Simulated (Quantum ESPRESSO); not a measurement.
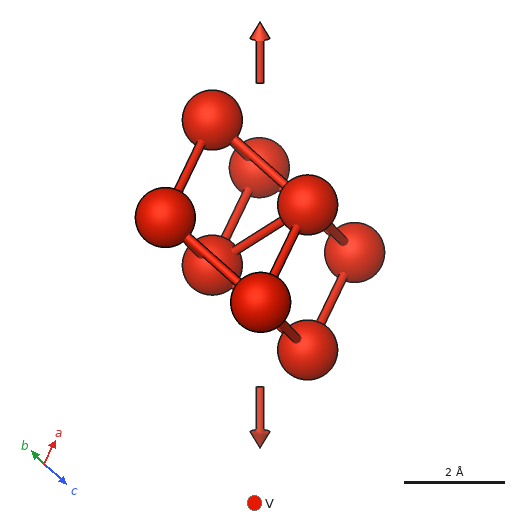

V, body-centred cubic (W type), space group Im-3m (No. 229). The run's cell of 1 atom is drawn unstrained, with atoms on its boundary repeated; the arrows mark the Cartesian direction z, along which it is stretched or compressed while the other dimensions are held. The atoms keep their fractional positions. The cell is a structure as deposited in the Crystallography Open Database.

Alike in all runs: Quantum ESPRESSO 7.5; functional PBEsol; potentials GBRV 1.5 PBEsol; cutoff 612 eV; k mesh 12 × 12 × 12 on the run's cell of 1 atom; occupations fermi-dirac, width 0.05 eV; collinear spin, ferromagnetic start; no spin-orbit coupling. Stress is positive in compression, averaged over the directions named.

| strain (%) | ΔE (meV/atom) | stress along z (GPa) | stress across, x/y (GPa) |
| --- | --- | --- | --- |
| −4 | -26.4 | -2.99 | -7.05 |
| −2 | ? | ? | ? |
| −1 | -9.6 | -10.00 | -11.07 |
| 0 | 0.0 | -12.21 | -12.21 |
| +1 | 11.5 | -14.30 | -13.34 |
| +2 | 24.8 | -16.25 | -14.41 |
| +4 | 56.2 | -19.75 | -16.36 |

### Fit the stress along the strain with a parabola, read off its slope at zero strain, and fill in the missing row.

The slope at zero strain is -210 GPa per unit strain, so the clamped-ion stiffness of this cell along z (C33 in these Cartesian axes) is about 210 GPa. The fit puts the stress at −2 % at -7.81 GPa. The run gave -7.69 GPa along, -9.84 GPa across and ΔE = -17.2 meV/atom.

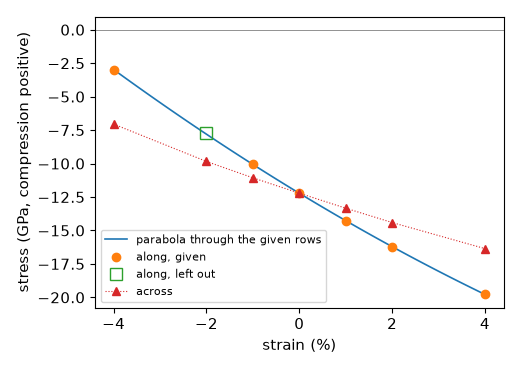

Stress against strain.

Caveat: the slope belongs to a cell under 12 GPa of tension, not to the crystal at rest.

Timing: 7 timed runs behind this (PBEsol single point) took 11 to 25 s of wall time each (median 18 s), on 2 MPI ranks of Intel Xeon 6975P-C (Granite Rapids). The hosts were shared with other jobs.
